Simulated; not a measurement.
System: substitution (removed Mo, added Ru) in MoS₂.

Starting cell:
```yaml
crystal:
  lattice:
    - [3.14950, 0.00000, 0.00000]
    - [-1.57480, 2.72750, 0.00000]
    - [0.00000, 0.00000, 6.64570]
  atoms:
    - { symbol: Mo, position: [0.00000, 0.00000, 0.00000] }
    - { symbol: S, position: [0.33333, 0.66667, 0.23580] }
    - { symbol: S, position: [0.33333, 0.66667, 0.76420] }
```

Computed with an electronic-structure code: charge states of a point defect in a periodic supercell, each relaxed, energies over the elements' standard states with the Fermi level at the host's valence band top, point-charge and potential alignment terms added, no band filling term, levels over that top; plane waves with PAW datasets; energies extrapolated to zero smearing. Level: PBE with D3(BJ), allowed.

- host atoms in supercell: 36
- wave cutoff: 420 eV
- k mesh: 2×2×2
- occupations: Gaussian
- smearing width: 0.01 eV
- k shift: (0.5, 0.5, 0.5) (mesh steps)
- start displacement: 0 Å
- defect kind: substitution
- removed element: Mo
- added element: Ru
- defect place: (0, 0, 0) (fraction of the host cell vector)
- host gap: 1.2 eV
- static dielectric xx yy zz: (14.12, 14.12, 4.7)

What does the calculation give for the formation energy of each charge state against the Fermi level?

The stable charge changes at 0.72 eV (+1/0) and 1.16 eV (0/−1) above the valence band top. Of the charges run, the lowest is +1 at the valence band top, +1 at mid-gap and −1 at the conduction band bottom, 1.20 eV higher. With the Fermi level at mid-gap the formation energy is 3.1 eV against the elements' standard states.

```tsv
charge	formation energy with the Fermi level at the valence band top (eV)
+1	2.46
0	3.18
-1	4.34
```

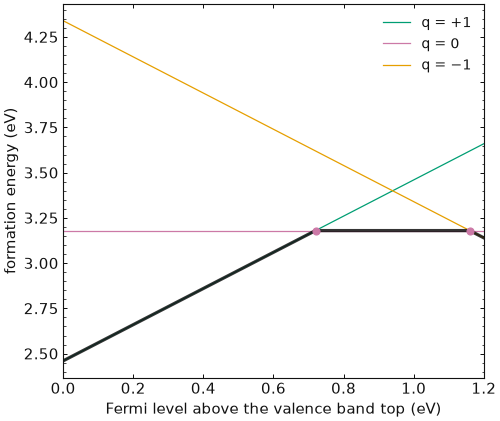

The thick line follows the lowest charge state; the axis spans the host's computed gap.

Caveats: a crossing between the sampled k points may be missed; bands overlap; charged cell in a neutralising background; coarse k mesh; narrow smearing for a metal; small supercell; starting moments lost; symmetry that the supercell leaves at the site kept.

Wall-clock times with 36 atoms in the input: PBE+D3(BJ) single point, 5.1 s on 4 threads of AMD EPYC 9R45 (Zen 5); PBE+D3(BJ) relaxation (3 runs), 5.9 to 14 min each on 4 threads of AMD EPYC 7571. Launch command: `dft run input.yaml --threads 4 --pin off --max-ram 10240MiB --backend cpu --events-out ev --progress --plain --runs-dir out`. Each time covers all that its run computed. The machines were shared, and the program was a development build.
